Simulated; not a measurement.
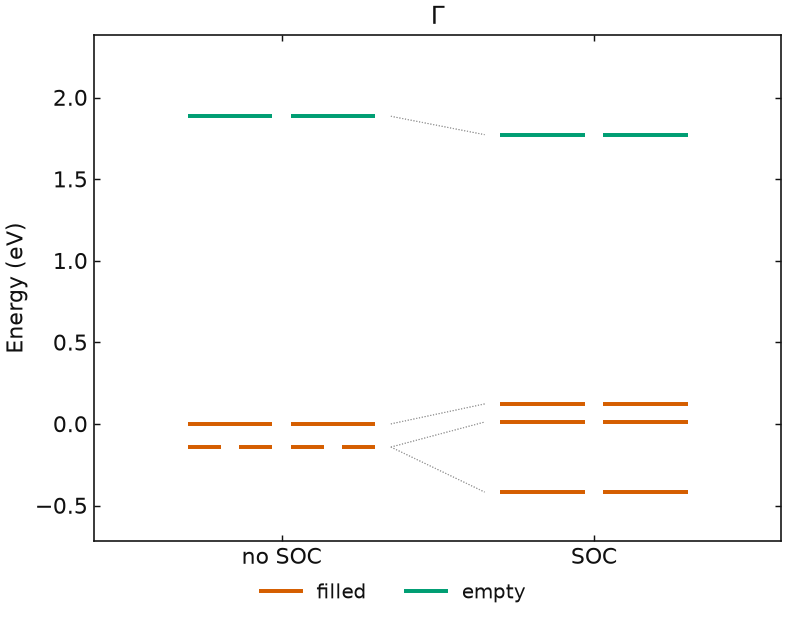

Levels at Γ, each bar one state with spin counted. Zero is the valence top without spin-orbit coupling, and the two sets are aligned on the mean of the six top valence states at Γ.

System: NiAs-type MgTe, space group P6_3/mmc, 4 atoms in the cell, relaxed with r2SCAN; a = 4.210 Å, c = 6.861 Å (hexagonal axes). Run without spin-orbit coupling: PBE, built-in PAW set, 12×12×4 k mesh, 420 eV cutoff, Fermi-Dirac smearing of 0.02 eV. Run with it: PBE, built-in PAW set, 12×12×4 k mesh, 420 eV cutoff, Fermi-Dirac smearing of 0.02 eV. Neither carries moments.

### What happens to the direct gaps?

The vertical gap goes from 1.89 to 1.65 eV at Γ.

### And the smallest gap over all k points computed?

It narrows from 0.85 eV (valence top at Γ, conduction bottom at K) to 0.61 eV.

LDA, GGA and most meta-GGA functionals understate gaps.

Cost: of two timed runs behind this (inputs of 4 atoms), the shorter needed 7.5 s of wall time and the longer 33 s, on 2 threads of Arm Neoverse V2. Among them: PBE band structure, 7.5 s. The hosts were shared with other jobs. The program was a development build.
